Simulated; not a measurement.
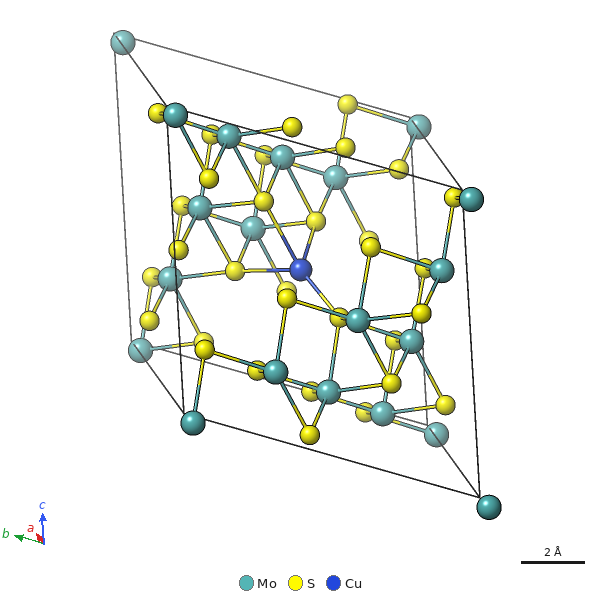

An orthographic ball-and-stick view of the structure, from a general direction. One supercell is outlined, and atoms on its boundary appear in each equivalent place. The host is MoS2, in a cell of 39 sites, and the cell is neutral.

What kind of defect was put in?

An interstitial copper atom. It is bonded to four S at about 2.3 to 2.6 Å. Some metal-metal contacts may not be counted.

Computational set-up: DFT PBE, scalar-relativistic, plane waves, PAW, a kinetic-energy cutoff of 420 eV, k-grid 2×2×2, Gaussian smearing of 0.01 eV, collinear spins.

Does the cell have a net magnetic moment?

Yes, a net moment of 1.0 μB per cell in this solution.

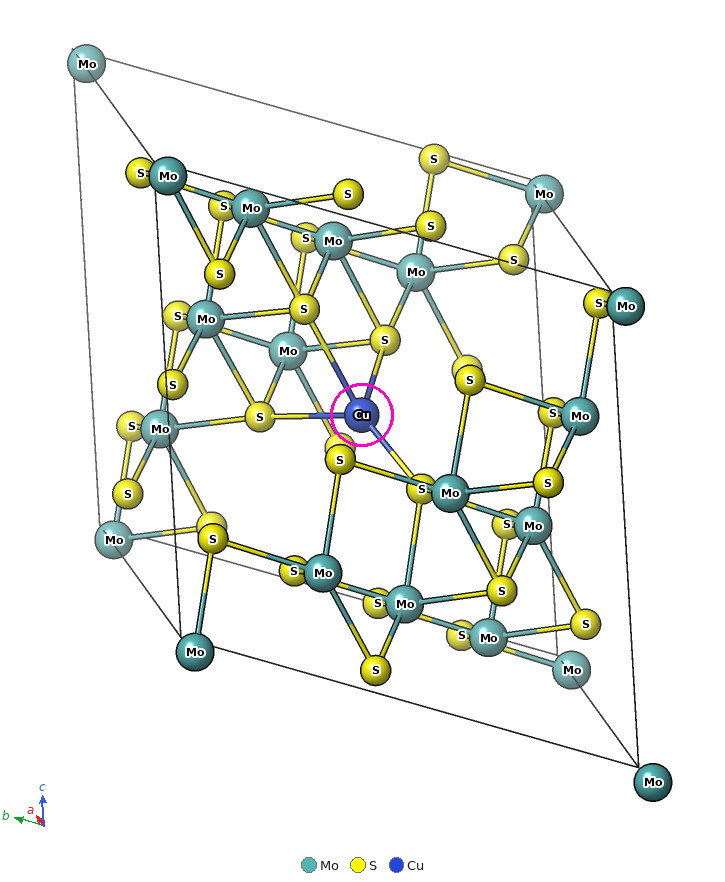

The same cell with a ring at the defect's site.

The atoms were relaxed in the host's cell with DFT PBE, scalar-relativistic, plane waves, PAW.

The PBE relaxation behind this (40 atoms in its input) took 3.6 min on 4 threads of Intel Xeon 6975P-C (Granite Rapids), with a peak memory of 4 GiB. The machine was shared, so the time is rough. The program was a development build.
